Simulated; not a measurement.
Take the following structure.

```xyz
12
Lattice="3.3842 0.0000 0.0000 -1.6921 2.9308 0.0000 0.0000 0.0000 16.5945" Properties=species:S:1:pos:R:3 pbc="T T T"
Na    0.0000    1.9539    2.7657
Er    0.0000    0.0000    0.0000
O     0.0000    0.0000    4.3809
O     1.6921    0.9769    1.1506
Na    1.6921    2.9308    8.2972
Er    1.6921    0.9769    5.5315
O     1.6921    0.9769    9.9124
O     0.0000    1.9539    6.6821
Na    1.6921    0.9769   13.8287
Er    0.0000    1.9539   11.0630
O     0.0000    1.9539   15.4439
O     0.0000    0.0000   12.2136
```

Q: Say what kind of structure these coordinates give.

A: The material is NaErO2. The symmetry is that of R-3m (No. 166), on a rhombohedral (trigonal R) lattice. Type of structure: α-NaFeO₂ type. One cell contains 3 Na, 3 Er, 6 O, 12 atoms in all. Around each Na lie six O in a distorted octahedral arrangement at 2.54 Å. Each Er atom is coordinated by six O in a distorted octahedral arrangement at 2.27 Å. The coordination shell of O holds three Na and three Er in a distorted octahedral arrangement (2.54 Å to Na, 2.27 Å to Er). With all bonds counted the structure is a three-dimensional framework. Leaving out the bonds to Na, what remains is ErO2 layers parallel to (001).

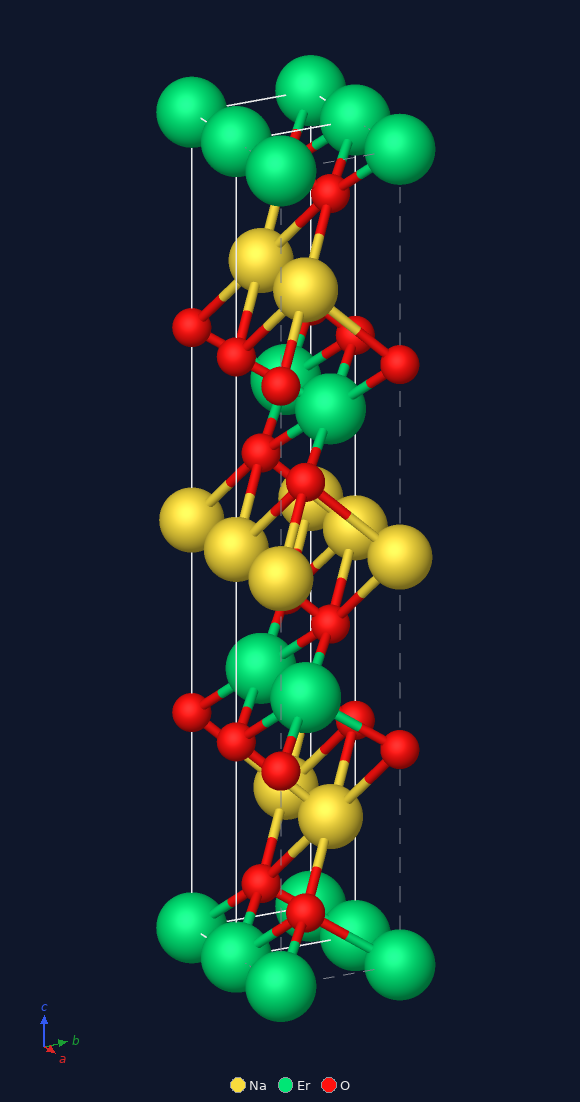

The figure gives a ball-and-stick picture of the atoms, viewed slightly off an axis. The drawing covers 2×1×1 cells, and the solid lines enclose one conventional unit cell.

It goes back to a structure as deposited in the Crystallography Open Database. Earlier steps of the study may have refined or changed the cell and positions. A calculation with the program used it as input.

Timing: the run behind this (4 atoms in its input) took 5.4 min of wall time on one thread (processor not recorded). The program was a development build.
